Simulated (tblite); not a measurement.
K2TeBr6: single-point calculation

- system: K2TeBr6 (Fm-3m, 9 atoms in the cell)
- method: GFN1-xTB tight binding on a periodic cluster of cells at the zone centre (tblite 0.8.0)

The structure derives from an entry of the Crystallography Open Database. The geometry comes from this level: r2scan-rvv10 (a point of a series of volumes). It belongs to a series of runs on one base structure; here: volume -12%.

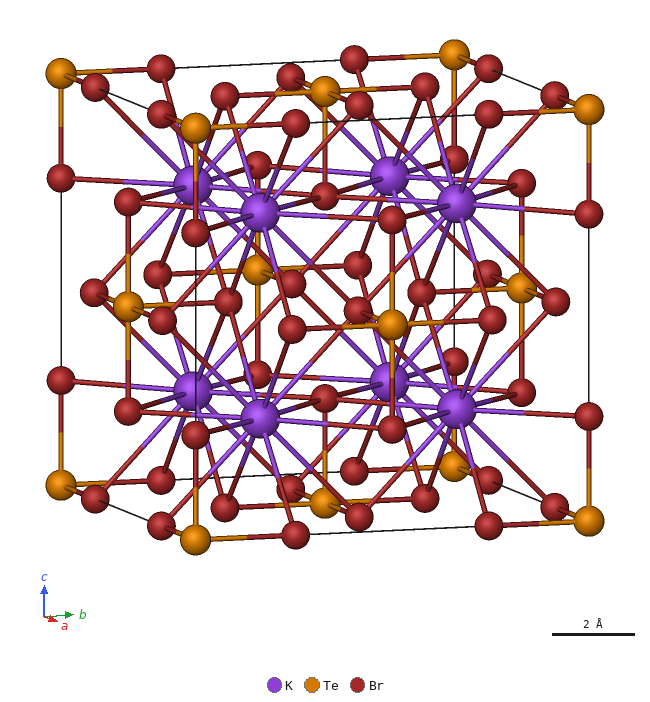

*The structure (ball-and-stick view of the cell 4 times as large as that of the calculation, set on its symmetry axes, seen slightly off an axis). An atom can appear more than once, as a periodic image.*

Input file:
```python
import json
from ase import Atoms
from ase.build import make_supercell
from ase.units import Bohr, GPa, Hartree
from tblite.interface import Calculator

atoms = Atoms(['K', 'K', 'Te', 'Br', 'Br', 'Br', 'Br', 'Br', 'Br'],
              cell=[[0.0, 5.08642537, 5.08642537], [5.08642537, 0.0, 5.08642537], [5.08642537, 5.08642537, 0.0]],
              scaled_positions=[[0.25, 0.25, 0.25], [0.75, 0.75, 0.75], [0.0, 0.0, 0.0], [0.745738536, 0.254261464, 0.254261464], [0.254261464, 0.745738536, 0.254261464], [0.254261464, 0.745738536, 0.745738536], [0.745738536, 0.254261464, 0.745738536], [0.254261464, 0.254261464, 0.745738536], [0.745738536, 0.745738536, 0.254261464]],
              pbc=True)
cluster = make_supercell(atoms, [[-1, 1, 1], [1, -1, 1], [1, 1, -1]])
calc = Calculator('GFN1-xTB', cluster.numbers, cluster.positions / Bohr, lattice=cluster.cell[:] / Bohr, periodic=cluster.pbc)
calc.set('temperature', 0.02 / Hartree)
calc.set('max-iter', 150)
res = calc.singlepoint()
levels = res.get('orbital-energies') * Hartree
nv = round(res.get('orbital-occupations').sum() / 2)
cells = len(cluster) // len(atoms)
out = {'energy_per_cell': res.get('energy') * Hartree / cells, 'homo': levels[nv - 1], 'lumo': levels[nv],
       'stress': (-res.get('virial') * Hartree / cluster.get_volume() / GPa).tolist(), 'charges': res.get('charges')[:len(atoms)].tolist(), 'electrons': 2 * nv / cells}
json.dump(out, open('results.json', 'w'))
for key, value in out.items():
    print(key, value)
```

Launched with:
```bash
python run.py
```

Log:
```
------------------------------------------------------------
  cycle        total energy    energy error   density error
------------------------------------------------------------
      1     -109.3948361031  -1.0925670E+02   6.0214678E-01
      2     -110.3234539880  -9.2861788E-01   5.0183442E-01
      3     -111.9846220644  -1.6611681E+00   2.8703357E-01
      4     -112.4035031334  -4.1888107E-01   5.5093044E-02
      5     -112.7671859216  -3.6368279E-01   1.3965269E-02
      6     -112.7665737953   6.1212624E-04   8.8231013E-03
      7     -112.7678249622  -1.2511669E-03   4.6197696E-04
      8     -112.7678307028  -5.7405944E-06   1.5331435E-04
      9     -112.7678310652  -3.6236875E-07   7.3581259E-05
     10     -112.7678310571   8.1055020E-09   3.4468253E-05
     11     -112.7678310843  -2.7248930E-08   2.5162064E-06
------------------------------------------------------------

 total:                                   1.458 sec
energy_per_cell -767.1422456916771
homo -0.26844880100551477
lumo 2.5602830595176007
stress [[3.222247578287895, 1.2245142492607596e-05, 1.2245142170543603e-05], [1.2245142492668317e-05, 3.2222475782878672, 1.224514226947655e-05], [1.2245142170515605e-05, 1.2245142269466128e-05, 3.222247578287879]]
charges [0.48809429120643627, 0.4878595828018689, 0.250238303394798, -0.2043594030853394, -0.20435940308549166, -0.20435389104593946, -0.2043538910457935, -0.20435940308522335, -0.20435389104602977]
electrons 50.0
```

Key numbers:

- outcome: converged
- space group (tolerance 0.01 Å): Fm-3m (225)
- electrons treated: 50
- total energy: −767.1422 eV
- band gap: 2.83 eV
- pressure: 3.22 GPa
- hardware: 1 thread of Arm Neoverse V1, 24 GiB of memory available, shared host
- wall time: 2.2 s
- peak memory: 0.11 GiB
